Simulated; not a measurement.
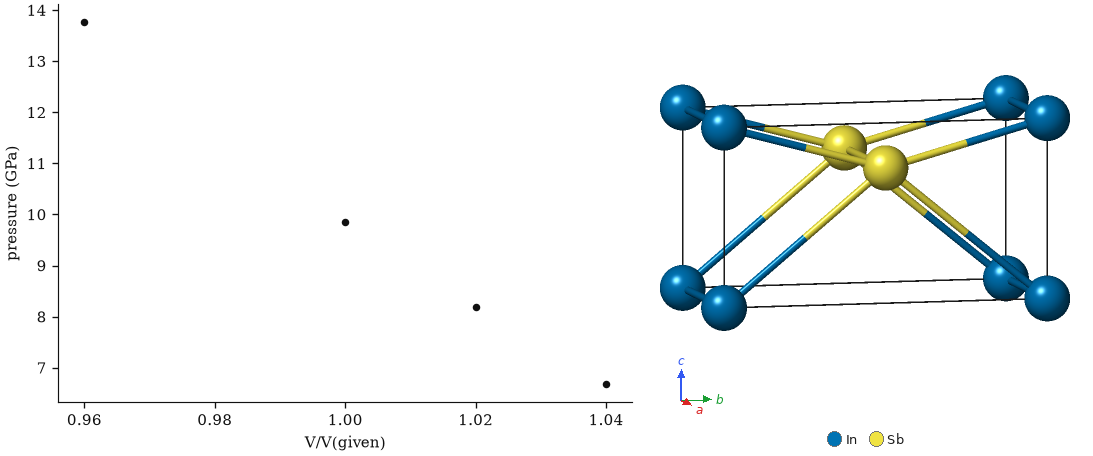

Plotted: pressure against V/V(given) for InSb, space group Pmm2 (No. 25). The conventional cell is drawn beside the plot.

Cell as given: a = 2.919 Å, b = 5.618 Å, c = 3.066 Å, α = 90.00°, β = 90.00°, γ = 90.00°; 2 atoms.

Computed with an electronic-structure code: periodic Kohn-Sham DFT of a crystal at fixed atoms, scaled to the stated factor times the given cell; pressure positive in compression. Level: PBE.

| setting | value |
| --- | --- |
| method | frozen-core PAW |
| relativity | scalar |
| k mesh | 12×7×12 |
| occupations | Fermi–Dirac |
| smearing width | 0.05 eV |
| wave cutoff | 420 eV |
| PAW set | soft_2 |

V(given) is 25.14 Å³/atom.

The point at V/V(given) 0.98 is left out of the plot. What does the calculation give there?

```csv
V/V(given),pressure (GPa)
0.98,11.704
```

Keep in mind: field gradient without spin-orbit coupling on heavy atoms; no gap: field gradients move with the k mesh; no spin-orbit coupling on heavy atoms; the volumes run don't bracket the minimum of the energy, so any equilibrium value is extrapolated; the atomic fractions, and in a volume scan the shape, are frozen while scaling, which makes layered, chain and framework solids too stiff.

Timing: 5 timed runs behind this (inputs of 2 atoms) took 17 to 34 s of wall time each (median 20 s), on one thread (processor not recorded). The program was a development build.
